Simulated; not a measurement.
## Electronic structure of Ta4N (slab) in real space

Input

```
crystal:
  lattice:
    - [2.9274048677, 0.0, 0.0]
    - [0.0, 4.1399756664, 0.0]
    - [0.0, 0.0, 21.2171546443]
  atoms:
    - { symbol: Ta, position: [0.5, 0.5, 0.188526693] }
    - { symbol: Ta, position: [0.0, 0.0, 0.2575134379] }
    - { symbol: Ta, position: [0.5, 0.5, 0.3304560148] }
    - { symbol: Ta, position: [0.0, 0.0, 0.3872882477] }
    - { symbol: "N", position: [0.5, 0.5, 0.5838273252], spin: 3.0 }
basis:
  ecutwfc: 420
kpoints:
  mp_grid: { grid: [9, 7, 1] }
hamiltonian:
  xc: lda
  pseudopotentials: { kind: paw, paw: { folder: soft_1 } }
scf:
  occupations: { method: gaussian, width: 0.1 }
output:
  forces: true
  eigenvalues: true
  populations: true
  write_density: true
  write_potential: true
  elf: true
  volumetric_format: npy
magnetization:
  spin_polarized: true
efield:
  axis: 3
  dipole_correction: true
  ramp_width: 0.04
```

Run with:

```sh
dft run input.yaml --threads 1 --pin off --max-ram 3072MiB --backend cpu --events-out ev --progress --plain --runs-dir out
```

A point of a scan over the structure, not its minimum; not relaxed (largest force 1.9 eV/Å); PAW files of the earlier set (soft_1); spin-polarised.

Level of theory: DFT LDA, scalar-relativistic, plane waves, PAW.

The density is the valence pseudo-density of a PAW calculation; it isn't the true density close to the nuclei.

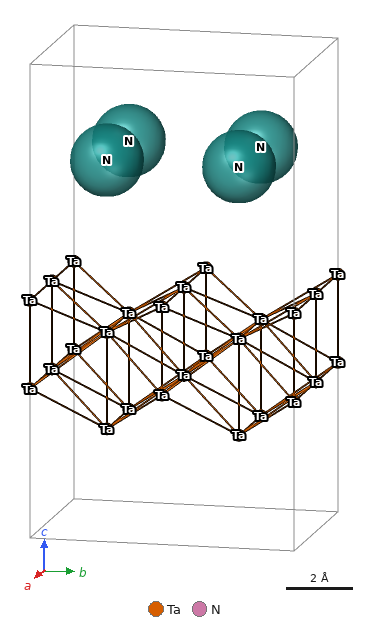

Figure 1. Isosurface of the spin density (up minus down) at +0.08 e/Å³ (teal), seen slightly off an axis. Sticks mark near contacts.

Which atoms carry the moments, and with what signs?

The largest spin moments sit on N: +2.7 μB in one cell of 5 atoms: a single local moment. The cell of the calculation (5 atoms) carries 2.9 μB of net spin moment.

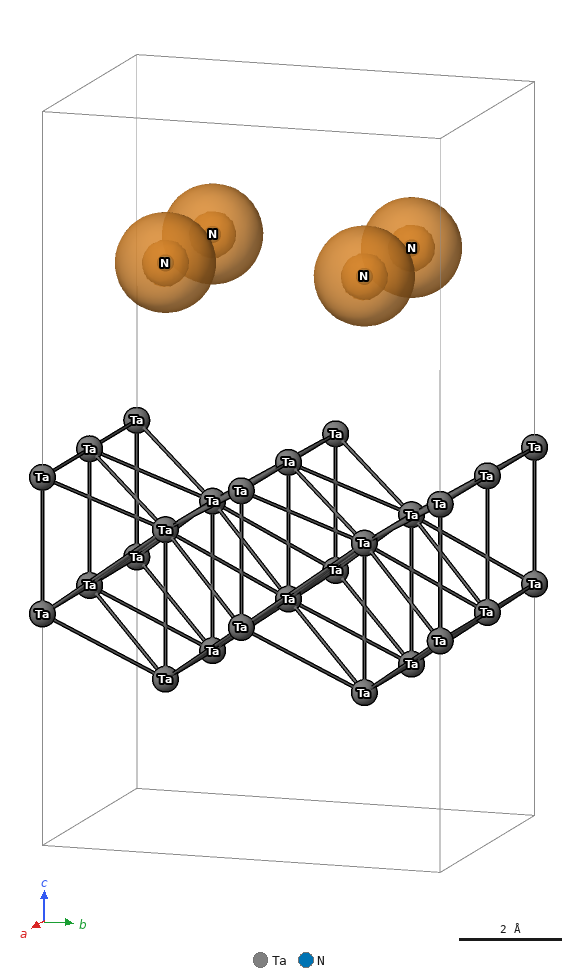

Figure 2. Isosurface of the ELF at 0.8 (orange), seen slightly off an axis. Only the valence region is drawn (cores and ρ < 0.01 e/Å³ removed). Sticks mark near contacts.

Where are the electrons localised?

The surface consists of one region wrapped around N (its valence shell), counted in one cell of 5 atoms. Counts are for one cell; the picture repeats the cell along the surface. Profiles from the grid: Ta–Ta (2.75 Å): the ELF is about 0.35 at the midpoint. N–N (2.93 Å): the ELF is about 0.05 at the midpoint; no localised pair shows between them.

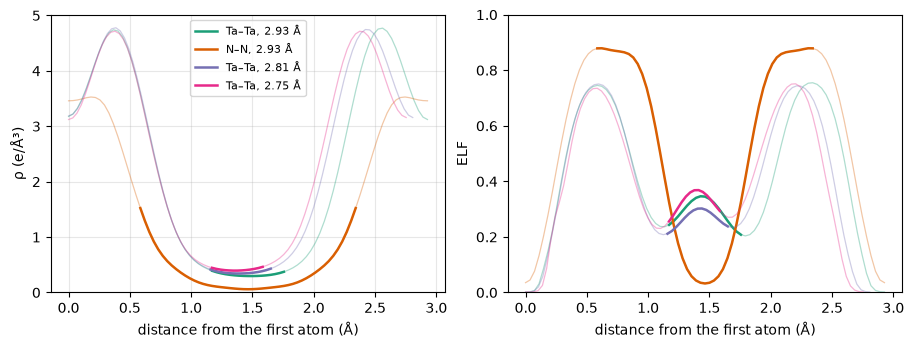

Figure 3. Valence pseudo-density and electron localisation function along straight lines between neighbouring atoms. Thin, pale parts lie inside the atomic spheres.

Compare the contacts.

Ta–Ta (2.93 Å): ρ is about 0.3 e/Å³ halfway; the ELF is about 0.35 at the midpoint.
N–N (2.93 Å): ρ at the midpoint is about 0.06 e/Å³; the ELF is about 0.05 at the midpoint: no localised pair shows between them.
Ta–Ta (2.81 Å): ρ is about 0.34 e/Å³ halfway; the ELF is about 0.30 at the midpoint.
Ta–Ta (2.75 Å): the density is about 0.4 e/Å³ at the midpoint; the ELF is about 0.35 at the midpoint.

Metal or insulator at this level of theory?

It is gapless in this calculation (a metal or semimetal).

The LDA single point behind this (5 atoms in its input) took 34 s of wall time on one thread of AMD EPYC 9R45 (Zen 5), with a peak memory of 0.61 GiB. The host was shared, and the program was a development build.
